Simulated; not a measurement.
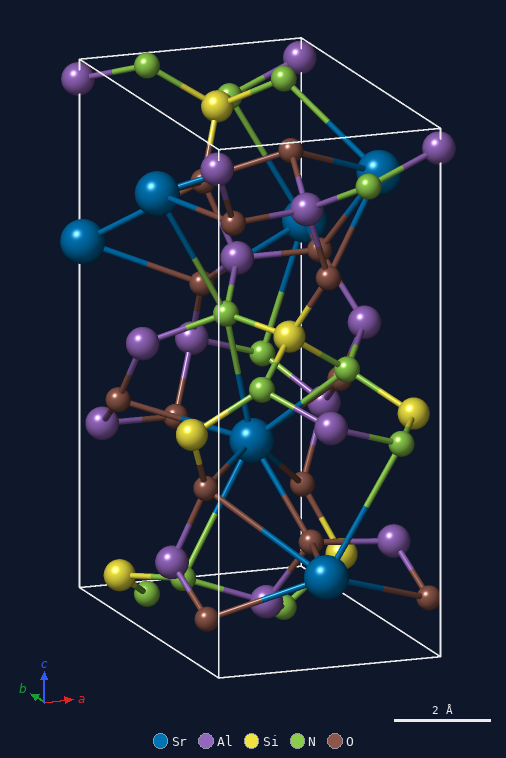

The figure gives a ball-and-stick picture of the atoms, viewed slightly off an axis. Thin lines show the conventional unit cell, with boundary atoms drawn in all their periodic places.

The bonds drawn are Al–N up to 2.36 Å, Al–O up to 2.23 Å, N–Si up to 2.11 Å, N–Sr up to 3.46 Å, O–Si up to 2.05 Å, O–Sr up to 3.35 Å (cut-off distances).

The composition is SrAl₂SiN₂O₃.

Which atoms are bonded to Si?

Answer. Each Si has three N and one O in a distorted tetrahedral arrangement (about 1.7 Å to N, 1.7 Å to O).

Which atoms are bonded to Sr?

Answer. Each Sr has six O and three N (about 2.5 to 3.2 Å to O, 2.8 to 3.2 Å to N).

Describe the connectivity.

Answer. The bonds build a three-dimensional framework.

Starting structure: a structure listed in the Materials Project. Earlier steps of the study may have refined or changed the cell and positions. The program was used for an electronic-structure calculation on it.

At this level of theory the cell isn't at rest (stretched, at -4 GPa), so its distances can differ from those at equilibrium, the more so the softer the solid.

The run behind this (36 atoms in its input) needed 4.3 min on one thread of Arm Neoverse V2. The command was `dft run input.yaml --threads 1 --pin off --max-ram 2560MiB --backend cpu --events-out ev --progress --plain --runs-dir out`. The host was shared, so the time is rough. The program was a development build.
